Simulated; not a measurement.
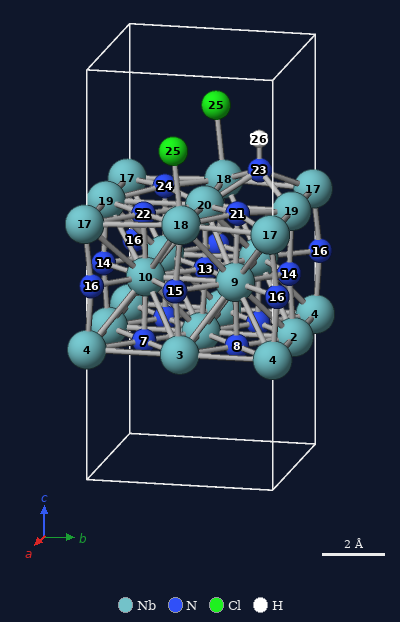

Fig. 1: The structure as given in the input (ball-and-stick view of the cell of the calculation, with the vacuum cut short, seen slightly off an axis; atoms are numbered from 1 in the order of the input). An atom can appear more than once, as a periodic image.

**Single-point calculation of Nb12HN12Cl (part 1 of 2)**

Nb12HN12Cl (slab, 26 atoms in the cell), computed with DFT PBE+D3(BJ), scalar-relativistic, plane waves, PAW, no spin polarisation.

The structure derives from an entry of the Crystallography Open Database. It belongs to a series of runs on one base structure; here: the whole at its places in the relaxed adsorbed structure. Figures and captions count atoms from 1; the log counts them from 0 in places.

**The program's output**
```
Engine: dft, x86_64-unknown-linux-gnu
Pseudopotentials: kind: paw
Pseudopotential: Nb, paw, valence charge 13, recommended cutoff 420 eV (normal), Nb.paw
Pseudopotential: N, paw, valence charge 5, recommended cutoff 420 eV (normal), N.paw
Pseudopotential: Cl, paw, valence charge 7, recommended cutoff 420 eV (normal), Cl.paw
Pseudopotential: H, paw, valence charge 1, recommended cutoff 420 eV (normal), H.paw
Functional definition: PBE
  parameter kappa = 0.804
  parameter beta = 0.06672455060314922
  exchange = pbe_x(kappa = kappa, mu = beta*pi^2/3)
  correlation = pbe_c(beta = beta)
Crystal: 26 atoms, lattice volume = 885.819 Å³
Basis set: ecut = 420 eV, 17393 PW (Γ), exchange–correlation on 90×90×320 points (8 copies of the dense FFT grid, shifted against one another)
Bands: 138, of which v1, the nominal top of the filled ones, is band 112 counted from 1 (111 counted from 0)
Symmetry: 1 space group operations
Space group: P1 (ITA 1), of the structure as read, at distance tolerance 9.6e-5 Å
k-points: 5 of 9 (time reversal used)
Non-local potential: Nb, projectors of the file, l = 0: 3, l = 1: 2, l = 2: 2, l = 3: 1
Non-local potential: N, projectors of the file, l = 0: 2, l = 1: 2, l = 2: 1
Non-local potential: Cl, projectors of the file, l = 0: 2, l = 1: 2, l = 2: 2
Non-local potential: H, projectors of the file, l = 0: 2, l = 1: 1
PAW form: soft (Blöchl's): semilocal exchange-correlation on the pseudo side does not see the compensation charge
PAW one-centre angular grid: Nb, 590 points (default); XC on 64 Gauss nodes
PAW one-centre angular grid: N, 110 points (default); XC on 64 Gauss nodes
PAW one-centre angular grid: Cl, 110 points (default); XC on 64 Gauss nodes
PAW one-centre angular grid: H, 110 points (default); XC on 64 Gauss nodes
Initial density: superposition of atomic densities (neutral atoms: chi_scale 0, normalization atom), corrected by the library's trained network
Initial wavefunctions: pseudopotential atomic-orbital guess
Functional: x = pbe(κ = 0.804, μ = 0.2195149727645171), c = pbe(β = 0.06672455060314922)
SCF iter   1: F=—  HF=-60358.781478 eV  |F-HF|=—  |Δ(HF+E_count)|=         —  Δρ=8.46e-3  dr2=5.22e0  ethr=1.77e-3  p=-0.212 e·Å  D=-4.32e-2 V/Å  ΔV_dip=1.00 eV  dr2_dipole=1.24e0  V_vac-E_F(+/−)=4.53/3.53 eV  ⟨swp⟩=6.4  Hψ=3141  notcnv=0
efield: sawtooth ramp at fractional position 0.9742 (placed from the atoms, in the widest stretch of the axis that holds none; the zero of the levels goes with the place), width 0.0400; the density the first Hamiltonian is built on has a dipole p = -0.212 e·Å; the dipole correction subtracts the counter field D = -4.32e-2 V/Å, which shifts the + side's vacuum level by +1.00 eV against the − side's; the planar-averaged density in the ramp window peaks in size at 3.2e-5 e/Å³
preconditioner: auto → LDOS  [metal: Δε(μ)=0.028 eV  Ē_g=8.248 eV  σ=0.100 eV  W_gap=0.15  n_scr=138 (ndim 8)  ℏωp=14.1 eV  f_vac=0.614  D(μ)=16.35/eV (n_scr^D=92)  β→1.0]
SCF iter   2: F=—  HF=-60358.523253 eV  |F-HF|=—  |Δ(HF+E_count)|=   2.58e-1  Δρ=3.43e-3  dr2=2.85e-1  ethr=1.77e-3  p=-0.293 e·Å  D=-5.98e-2 V/Å  ΔV_dip=1.38 eV  dr2_dipole=6.55e-2  V_vac-E_F(+/−)=4.77/3.40 eV  ⟨swp⟩=2.0  Hψ=826  notcnv=0  defer=89
SCF iter   3: F=—  HF=-60358.519550 eV  |F-HF|=—  |Δ(HF+E_count)|=   3.70e-3  Δρ=2.20e-3  dr2=1.12e-1  ethr=1.27e-4  p=-0.305 e·Å  D=-6.23e-2 V/Å  ΔV_dip=1.44 eV  dr2_dipole=2.22e-2  V_vac-E_F(+/−)=4.78/3.35 eV  ⟨swp⟩=2.8  Hψ=1073  notcnv=0  defer=89
SCF iter   4: F=—  HF=-60358.508691 eV  |F-HF|=—  |Δ(HF+E_count)|=   1.09e-2  Δρ=9.85e-4  dr2=1.30e-2  ethr=4.98e-5  p=-0.317 e·Å  D=-6.47e-2 V/Å  ΔV_dip=1.49 eV  dr2_dipole=7.88e-4  V_vac-E_F(+/−)=4.80/3.31 eV  ⟨swp⟩=3.6  Hψ=1210  notcnv=0  defer=89
SCF iter   5: F=—  HF=-60358.506734 eV  |F-HF|=—  |Δ(HF+E_count)|=   1.96e-3  Δρ=2.27e-4  dr2=1.48e-3  ethr=5.78e-6  p=-0.319 e·Å  D=-6.53e-2 V/Å  ΔV_dip=1.50 eV  dr2_dipole=3.90e-4  V_vac-E_F(+/−)=4.80/3.30 eV  ⟨swp⟩=2.4  Hψ=980  notcnv=0  defer=89
SCF iter   6: F=—  HF=-60358.506675 eV  |F-HF|=—  |Δ(HF+E_count)|=   5.88e-5  Δρ=9.35e-5  dr2=1.80e-4  ethr=6.63e-7  p=-0.322 e·Å  D=-6.58e-2 V/Å  ΔV_dip=1.52 eV  dr2_dipole=2.99e-5  V_vac-E_F(+/−)=4.80/3.28 eV  ⟨swp⟩=2.0  Hψ=943  notcnv=0  defer=89
SCF iter   7: F=—  HF=-60358.506667 eV  |F-HF|=—  |Δ(HF+E_count)|=   8.03e-6  Δρ=4.19e-5  dr2=3.89e-5  ethr=8.03e-8  p=-0.324 e·Å  D=-6.62e-2 V/Å  ΔV_dip=1.52 eV  dr2_dipole=5.35e-6  V_vac-E_F(+/−)=4.80/3.28 eV  ⟨swp⟩=2.8  Hψ=990  notcnv=0  defer=89
SCF iter   8: F=—  HF=-60358.506270 eV  |F-HF|=—  |Δ(HF+E_count)|=   3.96e-4  Δρ=2.20e-5  dr2=1.14e-5  ethr=1.74e-8  p=-0.325 e·Å  D=-6.65e-2 V/Å  ΔV_dip=1.53 eV  dr2_dipole=5.12e-8  V_vac-E_F(+/−)=4.80/3.27 eV  ⟨swp⟩=2.0  Hψ=1004  notcnv=0  defer=89
SCF iter   9: F=—  HF=-60358.506271 eV  |F-HF|=—  |Δ(HF+E_count)|=   8.25e-7  Δρ=1.18e-5  dr2=3.92e-6  ethr=5.10e-9  p=-0.326 e·Å  D=-6.66e-2 V/Å  ΔV_dip=1.53 eV  dr2_dipole=2.13e-7  V_vac-E_F(+/−)=4.80/3.27 eV  ⟨swp⟩=2.0  Hψ=921  notcnv=0  defer=89
SCF iter  10: F=—  HF=-60358.506272 eV  |F-HF|=—  |Δ(HF+E_count)|=   2.73e-7  Δρ=5.40e-6  dr2=5.58e-7  ethr=1.75e-9  p=-0.326 e·Å  D=-6.66e-2 V/Å  ΔV_dip=1.53 eV  dr2_dipole=1.40e-8  V_vac-E_F(+/−)=4.80/3.27 eV  ⟨swp⟩=2.4  Hψ=975  notcnv=0  defer=89
SCF iter  11: F=—  HF=-60358.506272 eV  |F-HF|=—  |Δ(HF+E_count)|=   2.32e-7  Δρ=2.52e-6  dr2=1.44e-7  ethr=4.46e-11  p=-0.326 e·Å  D=-6.66e-2 V/Å  ΔV_dip=1.54 eV  dr2_dipole=8.17e-9  V_vac-E_F(+/−)=4.80/3.27 eV  ⟨swp⟩=16.0  Hψ=3810  notcnv=0
SCF iter  12: F=-60358.506272 eV  HF=-60358.506272 eV  |F-HF|=9.71e-9  |Δ(HF+E_count)|=   5.64e-8  Δρ=9.39e-7  dr2=2.11e-8  ethr=4.46e-11  p=-0.326 e·Å  D=-6.66e-2 V/Å  ΔV_dip=1.54 eV  dr2_dipole=1.54e-9  V_vac-E_F(+/−)=4.80/3.27 eV  ⟨swp⟩=5.0  Hψ=2138  notcnv=0
SCF 1 converged in 12 iterations: F = -60358.506272 eV  dr2 = 2.11e-8
  greatest PAW one-centre occupation: 0.998 electrons in one spin orbital (limit 2), on the Nb atom at site 9 (counted from 0), in its partial waves of l = 0
```

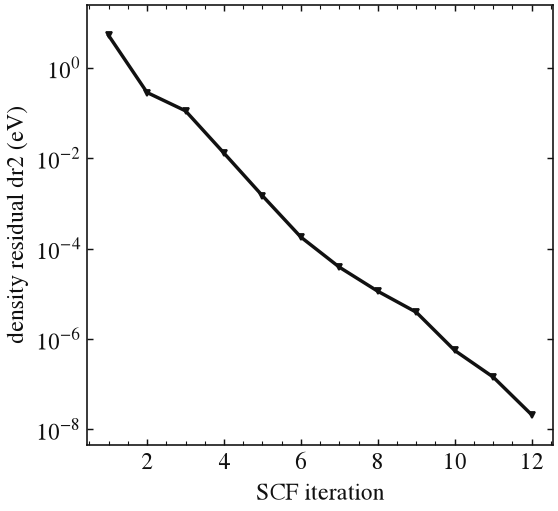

Fig. 2: Convergence of the self-consistent field: density residual dr2 against the SCF iteration. The residual falls at every step.

```
SCF converged after 12 iterations
Free energy (F): -60358.506272 eV
Harris-Foulkes:  -60358.506272 eV  (|F-HF|=9.71e-9)
Internal energy: -60358.423815 eV  (E = F + TS)
E sigma→0 (E₀):  -60358.465044 eV
Entropy (-TS):   -0.082456 eV (-3.171 meV/atom)
Fermi energy:    3.222027 eV
Dipole field:    D = -0.066620 V/Å  (p = -0.326127 e·Å, saw-weighted, corrected)
Work function:   Φ+ = 4.8014 eV   Φ− = 3.2667 eV
Levels:          The Fermi level and band energies are counted from a zero that moves with the ramp; work functions are not
--- Per-component energies (eV) ---
  E_band       = -3794.499531
  E_kinetic    = 6477.317934
  E_local      = -234390.310790  (includes V_loc(G=0)·N_el)
  E_nonlocal   = 1997.332123
  E_hartree    = 113625.405689
  E_xc         = -2946.123047
  E_vxc        = -3609.623744  (∫ρ·V_xc dr)
  E_paw        = -39059.032087  (= ΣΔE_a)
  E_vpaw       = -1504.307940  (= ΣTr[D̂ρ^β])
  E_aug_tail   = 0.000009  (compensation charges beyond the density's cutoff)
  E_efield     = 0.010863  (sawtooth field / dipole correction)
  E_vefield    = -15.722957  (∫n·V_field dr)
  E_ewald      = 93945.531390
  E_disp       = -8.555899  (pairwise vdW)
  E_smearing   = -0.082456  (= −TS)
  E_closure    = 0.000000  (closes the sum)
  Σ components = -60358.506272   (vs F -60358.506272, Δ=0.00e0)
--- Forces (eV/Å), atoms counted from 1 ---
  atom   1  Nb    -0.06539548    -0.01825395     1.72456663
  atom   2  Nb    -0.20999515     0.00173809     1.86308301
  atom   3  Nb     0.02240241     0.20022940     1.99653589
  atom   4  Nb     0.05904243    -0.20997284     1.93982562
  atom   5  N     -0.14253370     0.06105730    -1.76260039
  atom   6  N     -0.01619800     0.05129590    -1.77370643
  atom   7  N      0.20971916    -0.01904141    -2.47868679
  atom   8  N      0.14447427    -0.06627232    -1.54011523
  atom   9  Nb    -0.00581731     0.00331760     0.00453784
  atom  10  Nb    -0.01115432    -0.00869684     0.02134375
  atom  11  Nb    -0.00909636     0.01349429    -0.02380446
  atom  12  Nb    -0.00484644     0.00356674    -0.00589810
  atom  13  N      0.02311681    -0.00307016     0.01555066
  atom  14  N     -0.01680478    -0.00331569    -0.01409030
  atom  15  N     -0.01723826     0.00206397     0.00541035
  atom  16  N      0.02303800    -0.00701904    -0.00377014
  atom  17  Nb    -0.03123358     0.01973366     0.00977504
  atom  18  Nb    -0.00671266    -0.02289057     0.03955073
  atom  19  Nb     0.02548059     0.03627049     0.01818518
  atom  20  Nb     0.02260486    -0.02513247     0.00535942
  atom  21  N      0.00492971    -0.00099877    -0.00739301
  atom  22  N      0.01058640    -0.01248728     0.00137921
  atom  23  N     -0.01567072    -0.00942830     0.01237840
  atom  24  N      0.00617860     0.00933292    -0.01019238
  atom  25  Cl    -0.00020074     0.00297738    -0.01377616
  atom  26  H      0.00132383     0.00149414    -0.02345445
  max |Σ_I F_I| component: 7.77e-6 eV/Å
--- Band table (eV; the first three rows and the last of 5) ---
  k-point 0: bands = ["-53.1026", "-53.0519", "-53.0248", "-52.9802", "-52.8240", "-52.7639", "-52.7385", "-52.6735", "-52.6042", "-52.4917", "-52.4339", "-52.2864", "-29.5877", "-29.5840", "-29.5409", "-29.5065", "-29.4447", "-29.4179", "-29.3825", "-29.3065", "-29.2329", "-29.2095", "-29.1739", "-29.1531", "-29.1326", "-29.1009", "-29.0788", "-28.9622", "-28.9583", "-28.9342", "-28.8686", "-28.8592", "-28.8510", "-28.8214", "-28.7518", "-28.7016", "-28.6745", "-28.6451", "-28.6227", "-28.5664", "-28.5458", "-28.5058", "-28.5005", "-28.4443", "-28.3265", "-28.3153", "-28.2815", "-28.2529", "-13.7707", "-13.2473", "-13.0861", "-12.9512", "-12.6696", "-12.2985", "-12.2436", "-12.1025", "-11.6211", "-11.5899", "-11.4301", "-11.1990", "-10.8915", "-5.1066", "-5.0309", "-4.7849", "-4.7746", "-4.1925", "-3.9093", "-3.8981", "-3.4650", "-3.4114", "-3.2141", "-3.0898", "-3.0638", "-3.0481", "-3.0020", "-2.8202", "-2.6530", "-2.4844", "-2.4325", "-2.4299", "-2.2924", "-2.2444", "-2.0051", "-1.8407", "-1.5810", "-1.4082", "-1.2601", "-1.1800", "-1.1533", "-1.1313", "-1.0659", "-0.7537", "-0.7368", "-0.3983", "-0.2022", "-0.1238", "-0.0847", "0.0451", "0.1001", "0.1718", "0.3028", "0.4960", "0.7691", "0.7890", "1.3342", "2.1724", "2.3777", "2.5568", "2.7830", "2.9289", "3.0446", "3.4494", "3.5634", "3.7873", "3.9184", "4.0151", "4.1272", "4.3253", "4.3521", "4.3863", "4.4934", "4.5389", "4.6295", "4.6836", "4.7075", "4.7526", "4.8143", "4.8716", "4.9450", "5.0808", "5.2721", "5.2875", "5.3064", "5.4028", "5.4160", "5.4620", "5.5189", "5.7583"]
```

A run of the PBE+D3(BJ) single point behind this (26 atoms in its input) took 21 s (wall time) on 4 threads of Arm Neoverse V2, with a peak memory of 2.4 GiB. Command: `dft run input.yaml --threads 4 --pin off --max-ram 10240MiB --backend cpu --events-out ev --progress --plain --runs-dir out`. The host was shared with other jobs. The program was a development build.
